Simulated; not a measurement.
# W9Si16: nudged elastic band (part 3 of 3)

Continued. System: W9Si16 (defect cell, 25 atoms in the cell). Method: DFT PBE, scalar-relativistic, plane waves, PAW; cutoff 420 eV, 4×4×3 k-mesh, Gaussian smearing of 0.1 eV. The structure derives from an entry of the Crystallography Open Database. The run did not end well. It belongs to a series of runs on one base structure; here: climbing-image band for the jump of W by 2.28 A.

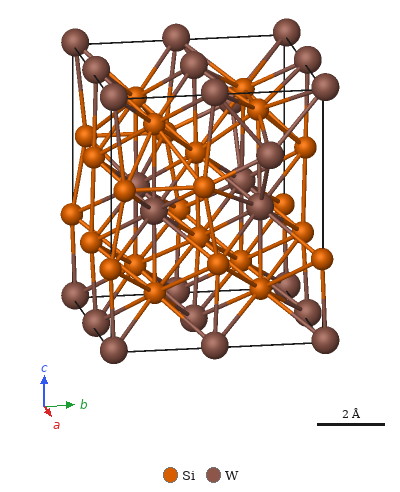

Fig. 1: The structure as given in the input (ball-and-stick view of the cell of the calculation, seen slightly off an axis).

### The last band as extended XYZ (Å, eV, eV/Å)
```
25
Lattice="0.0000 -6.4580 0.0000 -6.4580 0.0000 0.0000 0.0000 0.0000 -7.8668" Properties=species:S:1:pos:R:3:forces:R:3 image=0 energy=-103634.28432
Si   -3.1756   -3.2290   -5.2153   -0.0146   0.0006  -0.0041
Si   -0.0535   -3.2290   -5.2153    0.0150   0.0001  -0.0045
Si   -2.8251    0.0000   -5.0087   -0.0009   0.0004  -0.0016
Si   -1.6144   -1.5886   -1.3605   -0.0010  -0.0016   0.0019
Si   -0.4039    0.0000   -5.0086    0.0004  -0.0001  -0.0016
Si   -4.8436   -1.5869   -1.3372    0.0016   0.0012  -0.0147
Si   -1.6146   -4.8695   -1.3605    0.0012   0.0022   0.0014
Si   -4.8435   -4.8710   -1.3371   -0.0007  -0.0016  -0.0159
Si   -4.8434   -4.4389   -6.7914    0.0000   0.0006  -0.0015
Si   -1.6146   -4.7897   -6.5849    0.0005  -0.0174   0.0011
Si   -4.8435   -2.0192   -6.7916   -0.0002   0.0000  -0.0010
Si   -3.2552   -3.2291   -2.5737    0.0026   0.0011   0.0000
Si   -1.6144   -1.6682   -6.5851   -0.0006   0.0170   0.0023
Si    0.0262   -3.2289   -2.5737   -0.0026  -0.0010  -0.0002
Si   -3.2564    0.0001   -2.5966   -0.0026  -0.0012   0.0154
Si   -6.4306   -6.4580   -2.5966    0.0020   0.0011   0.0153
W    -4.8435   -4.7702   -3.8629    0.0005  -0.0037  -0.0189
W    -1.6144   -4.7193   -3.8669   -0.0019  -0.0002   0.0111
W    -4.8434   -1.6878   -3.8629   -0.0011   0.0032  -0.0182
W    -3.1046   -3.2289   -0.0672   -0.0015  -0.0020  -0.0102
W    -1.6146   -1.7387   -3.8669    0.0014  -0.0004   0.0111
W    -0.1244   -3.2291   -0.0672    0.0017   0.0020  -0.0104
W    -3.1553   -0.0001   -0.0712   -0.0053   0.0009   0.0179
W    -6.5317    0.0001   -7.9380    0.0053  -0.0019   0.0169
W    -4.8435   -0.0001   -5.9014    0.0009   0.0004   0.0084
25
Lattice="0.0000 -6.4580 0.0000 -6.4580 0.0000 0.0000 0.0000 0.0000 -7.8668" Properties=species:S:1:pos:R:3:forces:R:3 image=1 energy=-103634.01591
Si   -3.1182   -3.1755   -5.1494    0.0420   0.0064   0.0169
Si   -0.0607   -3.2446   -5.1997   -0.0649   0.0123   0.0284
Si   -3.0796    0.0007   -5.1269    0.0974   0.0099   0.0774
Si   -1.6348   -1.6480   -1.3990   -0.0330  -0.0026   0.0153
Si   -0.4304   -0.1012   -4.8831    0.1145   0.1621  -0.0776
Si   -4.8483   -1.6160   -1.3621   -0.0248   0.0130  -0.0075
Si   -1.6044   -4.8632   -1.3590   -0.0084   0.0147  -0.0144
Si   -4.8349   -4.8981   -1.2378   -0.0093   0.0037   0.0289
Si   -4.6050   -4.1745   -6.5028   -0.1999   0.0907   0.1930
Si   -1.5538   -4.8594   -6.5698   -0.0109   0.0363   0.0140
Si   -4.7630   -1.8801   -6.6924    0.0505  -0.1670  -0.0927
Si   -3.3083   -3.2480   -2.5825   -0.0252   0.0367  -0.0330
Si   -1.5792   -1.6618   -6.5916   -0.0071  -0.0011   0.0022
Si    0.0308   -3.2484   -2.5906   -0.0151   0.0181   0.0020
Si   -3.2532    0.0026   -2.6056   -0.0358   0.0158  -0.0011
Si   -6.4019   -6.4197   -2.6132   -0.0268  -0.0202  -0.0004
W    -4.8429   -4.7666   -3.8545   -0.0942   0.0217  -0.0229
W    -1.6697   -4.7774   -3.8851   -0.0286   0.0419   0.0345
W    -4.8695   -1.6270   -3.9317    0.0082   0.0010   0.0333
W    -3.0987   -3.1785   -0.0850   -0.0558  -0.1005   0.0355
W    -1.6967   -1.7340   -3.8750    0.0467   0.1523  -0.0365
W    -0.0276   -3.2761   -0.0094   -0.0696  -0.0143  -0.0030
W    -3.1272   -0.0111   -0.0571    0.0608  -0.0437  -0.0547
W    -6.6126   -0.1294   -8.0928   -0.0467   0.0010   0.0080
W    -5.1608    0.2246   -6.1852    0.3360  -0.2884  -0.1455
25
Lattice="0.0000 -6.4580 0.0000 -6.4580 0.0000 0.0000 0.0000 0.0000 -7.8668" Properties=species:S:1:pos:R:3:forces:R:3 image=2 energy=-103633.33244
Si   -3.1684   -3.1729   -5.1731   -0.0086   0.0041  -0.0053
Si    0.0009   -3.2602   -5.2319    0.0003   0.0082   0.0045
Si   -3.2042   -0.0079   -5.2118   -0.0072   0.0010  -0.0021
Si   -1.6094   -1.6246   -1.4150    0.0004   0.0021   0.0026
Si   -0.5934   -0.3271   -4.7971   -0.0422   0.0093  -0.0069
Si   -4.8328   -1.6171   -1.3642    0.0022  -0.0011  -0.0030
Si   -1.6012   -4.8690   -1.3470    0.0038  -0.0046  -0.0020
Si   -4.8350   -4.8890   -1.2692   -0.0070  -0.0006  -0.0045
Si   -4.3848   -4.2244   -6.7146    0.0223  -0.0246  -0.0160
Si   -1.5540   -4.8865   -6.5837    0.0023  -0.0004  -0.0006
Si   -4.8398   -1.6545   -6.6176    0.0011   0.0058   0.0131
Si   -3.2872   -3.2765   -2.5491   -0.0002   0.0047   0.0015
Si   -1.5872   -1.6489   -6.6033    0.0002  -0.0003   0.0016
Si    0.0331   -3.2656   -2.5930   -0.0029   0.0046  -0.0048
Si   -3.2248   -0.0086   -2.6039    0.0012   0.0072   0.0022
Si   -6.3739   -6.3717   -2.6141   -0.0025  -0.0112  -0.0101
W    -4.7378   -4.7764   -3.8160    0.0042   0.0001  -0.0018
W    -1.6465   -4.8134   -3.9194    0.0007   0.0071   0.0027
W    -4.8925   -1.6154   -3.9605    0.0154  -0.0097  -0.0008
W    -3.0414   -3.0653   -0.1183   -0.0183   0.0123   0.0082
W    -1.7571   -1.8869   -3.8344    0.0331  -0.0190   0.0073
W     0.0513   -3.2714    0.0058   -0.0014  -0.0038   0.0032
W    -3.1995    0.0410    0.0062    0.0052   0.0030   0.0058
W    -6.5642   -0.1631   -8.1008    0.0041   0.0072   0.0106
W    -5.5698    0.6134   -6.0153   -0.0063  -0.0015  -0.0054
25
Lattice="0.0000 -6.4580 0.0000 -6.4580 0.0000 0.0000 0.0000 0.0000 -7.8668" Properties=species:S:1:pos:R:3:forces:R:3 image=3 energy=-103633.43635
Si   -3.1650   -3.2043   -5.1822    0.0013   0.0241  -0.0569
Si    0.0151   -3.2932   -5.1822    0.0075  -0.0424   0.0059
Si   -3.2458    0.0435   -5.2005    0.0549   0.0253  -0.0060
Si   -1.5976   -1.5515   -1.3850    0.0039  -0.0410  -0.0102
Si   -0.3395   -0.8641   -5.0650    0.2701  -0.3371  -0.0228
Si   -4.8510   -1.5935   -1.3427    0.0145  -0.0095  -0.0138
Si   -1.5800   -4.8410   -1.3528   -0.0006  -0.0429   0.0372
Si   -4.9322   -4.8684   -1.3081    0.0069   0.0082   0.0101
Si   -4.3931   -4.3057   -6.8369    0.0030   0.0956  -0.0563
Si   -1.5952   -4.8632   -6.5692   -0.0678  -0.0034  -0.0322
Si   -4.8170   -1.5876   -6.5852    0.0587   0.0459  -0.0163
Si   -3.2265   -3.2665   -2.5301    0.0046   0.0345   0.0328
Si   -1.7341   -1.5896   -6.6739   -0.0716   0.0901  -0.0330
Si   -0.0050   -3.2067   -2.5943    0.0016   0.0164   0.0273
Si   -3.2618    0.0489   -2.5691    0.0053   0.0271   0.0420
Si   -6.4263   -6.4421   -2.7110   -0.0248  -0.0037  -0.0402
W    -4.7203   -4.7019   -3.7546   -0.0284  -0.0242  -0.0569
W    -1.6126   -4.8673   -3.9449    0.0006   0.0131   0.0114
W    -4.8019   -1.6492   -3.9185   -0.0433   0.0667   0.0109
W    -3.0107   -3.0785   -0.1193   -0.0391   0.0404   0.1575
W    -1.9011   -1.6986   -3.7951   -0.0573   0.0934  -0.0216
W     0.0509   -3.2144    0.0342   -0.0375   0.0468  -0.0457
W    -3.2804    0.0950    0.0225    0.0751  -0.2371   0.0124
W    -6.5575   -0.0779   -8.0469   -0.0271   0.0461   0.0510
W    -5.7001    0.8051   -5.8305   -0.1105   0.0674   0.0134
25
Lattice="0.0000 -6.4580 0.0000 -6.4580 0.0000 0.0000 0.0000 0.0000 -7.8668" Properties=species:S:1:pos:R:3:forces:R:3 image=4 energy=-103633.63789
Si   -3.0921   -3.1251   -5.2206   -0.1869  -0.0493   0.1110
Si   -0.0481   -3.5178   -5.1705    0.0508   0.1143  -0.0744
Si   -3.2744    0.0908   -5.2086    0.0726   0.0403   0.0834
Si   -1.6611   -1.5331   -1.3604    0.1275   0.0608   0.0352
Si   -0.0732   -1.3522   -5.1551   -0.2141  -0.4911  -0.9202
Si   -4.8839   -1.5456   -1.3461   -0.0479  -0.0117   0.0971
Si   -1.5685   -4.7757   -1.3530   -0.0359  -0.0502   0.0310
Si   -4.9266   -4.7681   -1.3109   -0.0523  -0.0591   0.0664
Si   -4.5255   -4.3386   -6.6352    0.2896   0.0191  -0.3824
Si   -1.7217   -4.8505   -6.5918    0.5054  -0.0493   0.1858
Si   -4.7044   -1.5524   -6.6300   -0.1999   0.0075   0.0617
Si   -3.1693   -3.2148   -2.5266   -0.1615   0.0663   0.0596
Si   -1.7796   -1.4440   -6.6762    0.0166  -0.0783   0.0602
Si    0.0000   -3.1425   -2.6068   -0.0111   0.0330  -0.0075
Si   -3.2804    0.1222   -2.5478    0.0021  -0.0805   0.0305
Si   -6.4390   -6.4482   -2.8625    0.0001   0.1499   0.3038
W    -4.7022   -4.6442   -3.8009   -0.0749  -0.0191   0.0074
W    -1.6985   -4.8090   -3.9113    0.0594   0.0021  -0.0828
W    -4.6398   -1.6420   -3.8462   -0.3876   0.2551  -0.1588
W    -3.1011   -3.1185   -0.0436    0.1742   0.1301  -0.1277
W    -1.8681   -1.5505   -3.8066   -0.2427  -0.1419   0.1487
W     0.0215   -3.1426    0.0549   -0.0026   0.0522   0.0817
W    -3.3125    0.1140    0.0005   -0.1084   0.2082   0.1130
W    -6.5801    0.0022   -8.1074   -0.0775   0.0702   0.1779
W    -5.9292    0.6823   -5.7784    0.5051  -0.1785   0.0993
25
Lattice="0.0000 -6.4580 0.0000 -6.4580 0.0000 0.0000 0.0000 0.0000 -7.8668" Properties=species:S:1:pos:R:3:forces:R:3 image=5 energy=-103633.53376
Si   -3.1458   -3.1531   -5.1839   -0.0697  -0.0343   0.0159
Si   -0.0237   -3.1757   -5.0698    0.0221   0.2539   0.1079
Si   -3.2616    0.0206   -5.2091    0.0253  -0.0748   0.0022
Si   -1.6372   -1.5933   -1.3804    0.0406  -0.0438  -0.0042
Si   -0.0764   -0.8152   -5.0129    0.1104   0.4696   0.0150
Si   -4.8692   -1.5773   -1.3476    0.0202  -0.0486   0.0000
Si   -1.5866   -4.8232   -1.3519    0.0084  -0.0798   0.0031
Si   -4.9123   -4.8234   -1.2897    0.0093  -0.0488   0.0058
Si   -4.3387   -4.4865   -6.6278    0.1973  -0.2615  -0.0257
Si   -1.8589   -4.7778   -6.6504   -0.1115   0.0680  -0.0146
Si   -4.7923   -1.5494   -6.5987   -0.0508  -0.0346   0.0136
Si   -3.2179   -3.2840   -2.5557   -0.0085  -0.0765  -0.0413
Si   -1.7059   -1.5387   -6.6340    0.0571  -0.0605   0.0450
Si    0.0054   -3.1998   -2.5779    0.0148  -0.0702   0.0220
Si   -3.2603    0.0661   -2.5723    0.0317  -0.0553  -0.0235
Si   -6.4336   -6.4294   -2.7290   -0.0085   0.0329   0.1235
W    -4.7614   -4.7523   -3.8328   -0.0044  -0.1365  -0.0483
W    -1.6682   -4.8347   -3.9027    0.0232  -0.0016   0.0253
W    -4.6880   -1.6802   -3.8682   -0.0800  -0.0056  -0.0055
W    -3.1334   -3.0972   -0.0804   -0.0307   0.0058   0.0009
W    -1.8106   -1.6614   -3.8436    0.1048  -0.1147  -0.0104
W     0.0196   -3.1448   -0.0148   -0.0292   0.0152  -0.0837
W    -3.2831    0.0408   -0.0032    0.0125  -0.1078  -0.0311
W    -6.5628   -0.0906   -8.1077    0.0950  -0.0831   0.0085
W    -6.2240    1.1256   -5.9966   -0.3794   0.4927  -0.1005
25
Lattice="0.0000 -6.4580 0.0000 -6.4580 0.0000 0.0000 0.0000 0.0000 -7.8668" Properties=species:S:1:pos:R:3:forces:R:3 image=6 energy=-103634.28432
Si   -3.2290   -3.1756   -5.2153   -0.0006  -0.0146  -0.0041
Si    0.0000   -2.8251   -5.0087   -0.0004  -0.0009  -0.0016
Si   -3.2290   -0.0535   -5.2153   -0.0001   0.0150  -0.0045
Si   -1.5885   -1.6146   -1.3605   -0.0022   0.0012   0.0014
Si    0.0000   -0.4039   -5.0086    0.0001   0.0004  -0.0016
Si   -4.8694   -1.6144   -1.3605    0.0016  -0.0010   0.0019
Si   -1.5870   -4.8435   -1.3371    0.0016  -0.0007  -0.0159
Si   -4.8711   -4.8436   -1.3372   -0.0012   0.0016  -0.0147
Si   -4.4388   -4.8435   -6.7916    0.0000  -0.0002  -0.0010
Si   -2.0191   -4.8434   -6.7914   -0.0006   0.0000  -0.0015
Si   -4.7898   -1.6144   -6.5851   -0.0170  -0.0006   0.0023
Si   -3.2289   -3.2552   -2.5737   -0.0011   0.0026   0.0000
Si   -1.6682   -1.6146   -6.5849    0.0174   0.0005   0.0011
Si   -0.0001   -3.2564   -2.5966    0.0012  -0.0026   0.0154
Si   -3.2291    0.0262   -2.5737    0.0010  -0.0026  -0.0002
Si   -6.4579   -6.4306   -2.5966   -0.0011   0.0020   0.0153
W    -4.7702   -4.8434   -3.8629   -0.0032  -0.0011  -0.0182
W    -1.6878   -4.8435   -3.8629    0.0037   0.0005  -0.0189
W    -4.7193   -1.6146   -3.8669    0.0004   0.0014   0.0111
W    -3.2291   -3.1046   -0.0672    0.0020  -0.0015  -0.0102
W    -1.7387   -1.6144   -3.8669    0.0002  -0.0019   0.0111
W     0.0001   -3.1553   -0.0712   -0.0009  -0.0053   0.0179
W    -3.2289   -0.1244   -0.0672   -0.0020   0.0017  -0.0104
W    -6.4581   -0.0737   -7.9380    0.0019   0.0053   0.0169
W    -6.4579    1.6144   -5.9014   -0.0004   0.0009   0.0084
```

### Outcome

- outcome: stopped at the time limit
- highest image above the start (band not converged): 0.952 eV
- highest image above the end: 0.952 eV
- wall time: 59 min (CPU time 3.3 h)
- peak memory: 3.6 GiB

### What went wrong

The run was cut off by its time limit, so the output is incomplete.

Hardware used: 4 threads of Intel Xeon Platinum 8259CL (Skylake/Cascade Lake). The host was shared, and the program was a development build.
